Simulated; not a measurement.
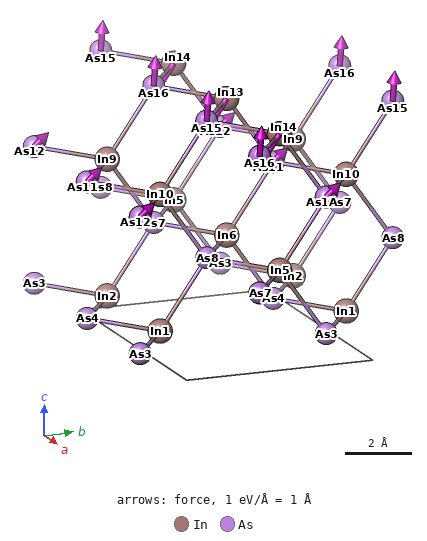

Starting geometry of a slab of composition InAs (cut from the F-43m phase) with the computed forces as purple arrows. The picture is a ball-and-stick view of the cell of the calculation, outlined in the plane, without the vacuum (origin shifted), seen slightly off an axis.

Case: clean slab, lower planes held. The slab is the (1 1 0) face of InAs. 8 atoms are held fixed.

All numbers below come from DFT PBE+D3(BJ), scalar-relativistic, plane waves, PAW. (plane-wave cutoff 420 eV; k-point mesh 2 × 3 × 1; occupations gaussian; smearing width 0.1 eV; no spin polarisation; dipole correction; atoms relaxed in a fixed cell; force threshold 0.03 eV/Å; at most 70 steps)

What follows when this structure is relaxed?

It isn't relaxed: the largest force vector, on In atoms, is 1.11 eV/Å. The atoms end up moving mostly along the starting forces (cosine between the two patterns 0.85). The largest moves, 0.54 Å, are those of In13 and In14. In13 goes at 41° to the normal (−c side). By element the largest moves are In 0.54 Å, As 0.33 Å. The cell stays as it was. Near-neighbour distances that change, for instance: As7–In9 2.647 → 2.731 Å, As11–In13 2.647 → 2.613 Å, In5–As12 2.647 → 2.678 Å, In10–As15 2.647 → 2.667 Å. Bond angles that change, for instance: In10–As15–In13 109.5° → 91.1°, As11–In13–As15 109.5° → 123.5°, In5–As12–In14 109.5° → 95.9°. The energy falls by 0.986 eV per cell of the calculation in 4 geometry steps. The largest force component left free by the constraints goes from 0.97 to 0.012 eV/Å. Cost: 55 s on 4 threads of Intel(R) Xeon(R) 6975P-C (Granite Rapids) (shared host), peak memory 2.6 GiB.
